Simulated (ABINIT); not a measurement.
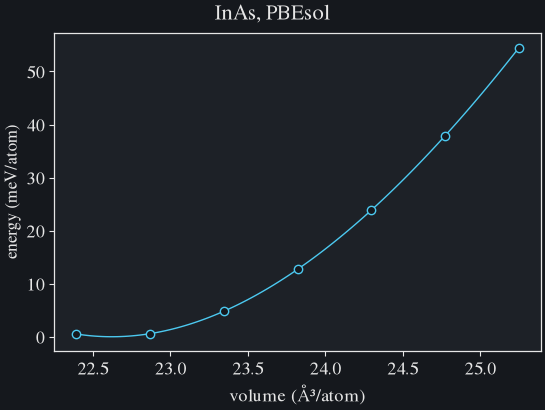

The picture above shows the energy against volume for InAs, space group Fm-3m (No. 225).

The given structure:
```
In As
1.0
     0.00000    2.87730    2.87730
     2.87730    0.00000    2.87730
     2.87730    2.87730    0.00000
In As
1 1
Direct
  0.50000 0.50000 0.50000
  0.00000 0.00000 0.00000
```

Method: plane-wave DFT, no spin polarisation; energies at scaled volumes of the given cell, shape and fractions fixed, counted from the fit's minimum, third-order Birch-Murnaghan fit (ABINIT 10.8.3). Level: PBEsol.

```json
{"setting": "k mesh", "value": "8×8×8"}
{"setting": "occupations", "value": "Fermi–Dirac"}
{"setting": "smearing width", "value": "0.05 eV"}
{"setting": "potentials", "value": "JTH PAW PBE v2.0"}
{"setting": "wave cutoff", "value": "598.7 eV"}
{"setting": "program settings", "value": "ecut fine grid 1197.3 eV"}
```

This calculation gives: equilibrium volume 22.62 Å³/atom and bulk modulus 70.8 GPa.

Now the level changes from PBEsol to r2SCAN. The second calculation uses wave cutoff 707.496 eV and k mesh 7×7×7. What happens?

The equilibrium volume rises from 22.62 to 23.00 Å³/atom (+1.7 %) and the bulk modulus falls from 70.8 to 68.5 GPa (−3.2 %).

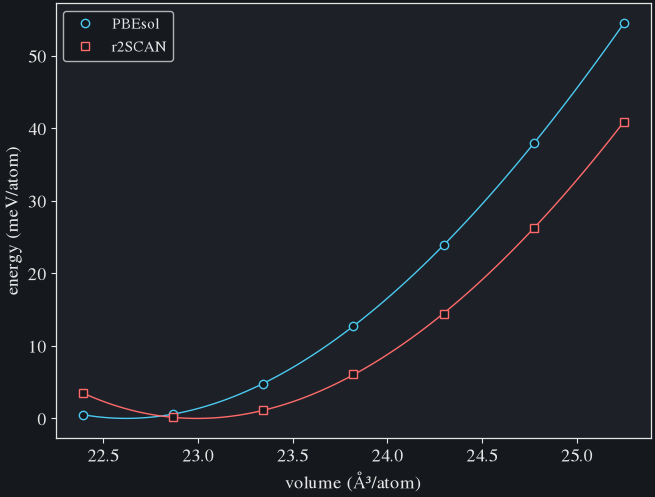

The two results together.

For both, limits of the calculation: pressures at fixed basis lie under the slope of the energies.

V0 and the bulk modulus come from third-order Birch–Murnaghan fits.

Wall time of the runs with 2 atoms in the input: PBEsol equation of state, 4.3 min on one thread of Intel Xeon Platinum 8259CL (Skylake/Cascade Lake); r2SCAN equation of state, 7.1 min on one thread of Arm Neoverse V2. Launch command: `abinit run.abi > log 2>&1`. This isn't a like-for-like benchmark. The hosts were shared, so the times are rough.
